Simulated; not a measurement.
## Geometry relaxation, with input and output: Co (part 3 of 3)

Co (6 atoms in the cell); DFT r2SCAN, scalar-relativistic, plane waves, PAW; cutoff 500 eV, 10×10×10 k-mesh, Gaussian smearing of 0.1 eV, collinear spins. The structure derives from a Materials Project entry. The run did not end well.

Geometry of the input (Å; fractional positions):
```
0.0000  3.2174  3.2174
3.2174  0.0000  3.2174
3.2174  3.2174  0.0000
Co 0.2500  0.2500  0.2500
Co 0.0000  0.0000  0.0000
Co 0.6250  0.6250  0.1250
Co 0.6250  0.1250  0.6250
Co 0.1250  0.6250  0.6250
Co 0.6250  0.6250  0.6250
```

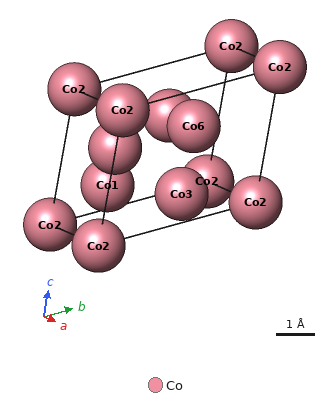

Figure 1. The geometry at step 3 of the log (spheres-only view of the cell of the calculation, seen slightly off an axis; atoms are numbered from 1 in the order of the input).

Trajectory as extended XYZ (Å, eV, eV/Å), 5 frames, from step=1 to step=5
```
6
Lattice="0.0000 3.2174 3.2174 3.2174 0.0000 3.2174 3.2174 3.2174 0.0000" Properties=species:S:1:pos:R:3:forces:R:3 step=1 energy=-30788.21977 pressure_GPa=3.04
Co    1.6087    1.6087    1.6087    0.0000   0.0000   0.0000
Co    0.0000    0.0000    0.0000    0.0000   0.0000   0.0000
Co    2.4130    2.4130    4.0217    0.0000   0.0000   0.0000
Co    2.4130    4.0217    2.4130    0.0000   0.0000   0.0000
Co    4.0217    2.4130    2.4130    0.0000   0.0000   0.0000
Co    4.0217    4.0217    4.0217    0.0000   0.0000   0.0000
6
Lattice="0.0000 3.2259 3.2259 3.2259 0.0000 3.2259 3.2259 3.2259 0.0000" Properties=species:S:1:pos:R:3:forces:R:3 step=2 energy=-30788.22651 pressure_GPa=1.38
Co    1.6130    1.6130    1.6130    0.0000   0.0000   0.0000
Co    0.0000    0.0000    0.0000    0.0000   0.0000   0.0000
Co    2.4194    2.4194    4.0324    0.0000   0.0000   0.0000
Co    2.4194    4.0324    2.4194    0.0000   0.0000   0.0000
Co    4.0324    2.4194    2.4194    0.0000   0.0000   0.0000
Co    4.0324    4.0324    4.0324    0.0000   0.0000   0.0000
6
Lattice="0.0000 3.2331 3.2331 3.2331 0.0000 3.2331 3.2331 3.2331 0.0000" Properties=species:S:1:pos:R:3:forces:R:3 step=3 energy=-30788.22800 pressure_GPa=0.04
Co    1.6166    1.6166    1.6166    0.0000   0.0000   0.0000
Co    0.0000    0.0000    0.0000    0.0000   0.0000   0.0000
Co    2.4248    2.4248    4.0414    0.0000   0.0000   0.0000
Co    2.4248    4.0414    2.4248    0.0000   0.0000   0.0000
Co    4.0414    2.4248    2.4248    0.0000   0.0000   0.0000
Co    4.0414    4.0414    4.0414    0.0000   0.0000   0.0000
6
Lattice="0.0000 3.2331 3.2331 3.2331 0.0000 3.2331 3.2331 3.2331 0.0000" Properties=species:S:1:pos:R:3:forces:R:3 step=4 energy=-30788.22917 pressure_GPa=0.05
Co    1.6166    1.6166    1.6166    0.0000   0.0000   0.0000
Co    0.0000    0.0000    0.0000    0.0000   0.0000   0.0000
Co    2.4248    2.4248    4.0414    0.0000   0.0000   0.0000
Co    2.4248    4.0414    2.4248    0.0000   0.0000   0.0000
Co    4.0414    2.4248    2.4248    0.0000   0.0000   0.0000
Co    4.0414    4.0414    4.0414    0.0000   0.0000   0.0000
6
Lattice="0.0000 3.2334 3.2334 3.2334 0.0000 3.2334 3.2334 3.2334 0.0000" Properties=species:S:1:pos:R:3:forces:R:3 step=5 energy=-30788.22915 pressure_GPa=0.00
Co    1.6167    1.6167    1.6167    0.0000   0.0000   0.0000
Co    0.0000    0.0000    0.0000    0.0000   0.0000   0.0000
Co    2.4251    2.4251    4.0418    0.0000   0.0000   0.0000
Co    2.4251    4.0418    2.4251    0.0000   0.0000   0.0000
Co    4.0418    2.4251    2.4251    0.0000   0.0000   0.0000
Co    4.0418    4.0418    4.0418    0.0000   0.0000   0.0000
```

Outcome

| quantity | value |
| --- | --- |
| outcome | stopped at the time limit |
| space group (tolerance 0.01 Å) | Fd-3m (227) |
| final cell | a = 4.573 Å, b = 4.573 Å, c = 4.573 Å, α = 60.00°, β = 60.00°, γ = 60.00° |
| wall time | 15 min |
| peak memory | 0.89 GiB |

The run was cut off by its time limit, so the output is incomplete. The electronic state found may not be the lowest one.
